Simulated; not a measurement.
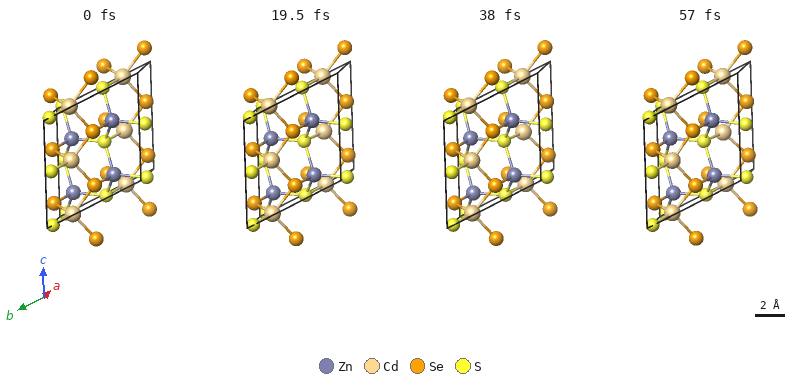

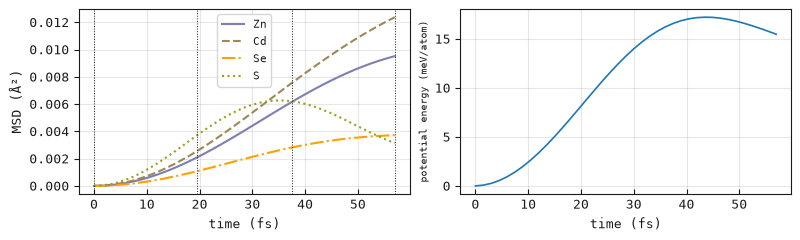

Molecular dynamics of a 16-atom cell of ZnCdSeS (set up in P3m1), 57 fs long. Frames and the history of the run. The picture is a ball-and-stick view of the simulation cell, seen from a free direction. Bonds to atoms that aren't drawn are left out.

These are results of an electronic-structure code, DFT PBEsol, scalar-relativistic, plane waves, PAW, not measurements. Set-up: plane-wave cutoff 420 eV; k-point mesh 2 × 2 × 2; Fermi-Dirac smearing 0.02 eV; constant energy (NVE); velocities drawn for 200 K; time step 1.5 fs.

Input
```yaml
crystal:
  lattice:
    - [-2.0537614393, 3.5572191595, -6.827649]
    - [-2.0537614393, 3.5572191595, 6.827649]
    - [8.2150457572, 0.0, 0.0]
  atoms:
    - { symbol: Zn, position: [0.8385818333, 0.8280848333, 0.1666666667] }
    - { symbol: Zn, position: [0.3385818333, 0.3280848333, 0.1666666667] }
    - { symbol: Zn, position: [0.8385818333, 0.8280848333, 0.6666666667] }
    - { symbol: Zn, position: [0.3385818333, 0.3280848333, 0.6666666667] }
    - { symbol: Cd, position: [0.241515, 0.758485, 0.5] }
    - { symbol: Cd, position: [0.741515, 0.258485, 0.5] }
    - { symbol: Cd, position: [0.241515, 0.758485, 0.0] }
    - { symbol: Cd, position: [0.741515, 0.258485, 0.0] }
    - { symbol: Se, position: [0.1565508333, 0.5101158333, 0.1666666667] }
    - { symbol: Se, position: [0.6565508333, 0.0101158333, 0.1666666667] }
    - { symbol: Se, position: [0.1565508333, 0.5101158333, 0.6666666667] }
    - { symbol: Se, position: [0.6565508333, 0.0101158333, 0.6666666667] }
    - { symbol: S, position: [0.054019, 0.945981, 0.5] }
    - { symbol: S, position: [0.554019, 0.445981, 0.5] }
    - { symbol: S, position: [0.054019, 0.945981, 0.0] }
    - { symbol: S, position: [0.554019, 0.445981, 0.0] }
basis:
  ecutwfc: 420
kpoints:
  mp_grid: { grid: [2, 2, 2], shift: [0.5, 0.5, 0.5] }
hamiltonian:
  xc: pbesol
scf:
  occupations: { method: fermi_dirac, width: 0.02 }
  lower_state_search: "off"
  convergence: { dr2_threshold: 1.0e-07 }
output:
  forces: true
  stress: true
md:
  timestep: 1.5
  n_steps: 38
  ensemble: nve
  temperature: 200.0
  initial_velocities: maxwell_boltzmann
  seed: 45493
```

Run as
```bash
dft run input.yaml --threads 4 --pin off --max-ram 5120MiB --backend cpu --events-out ev --progress --plain --runs-dir out
```

**Describe the run.**

Over the second half the temperature averages 67 K (spread ±9 K). The first frame carries almost no forces, so kinetic energy first flows into potential energy: the temperature drops from 200 to 58 K within 44 fs, and without a thermostat its mean stays below the start. The potential energy in the second half lies on average 16.1 meV per atom above the first frame. The mean pressure there is −3.2 GPa. In the second half of the run the atoms are, in the root-mean-square, this far from where they began (common drift taken out): Cd 0.09 Å, Zn 0.08 Å, S 0.07 Å, Se 0.06 Å. The run lasts only 57 fs, too short to tell vibration from diffusion.

Time and hardware: the PBEsol dynamics run behind this (16 atoms in its input) took 64 s on 4 threads (processor not recorded). The program was a development build.
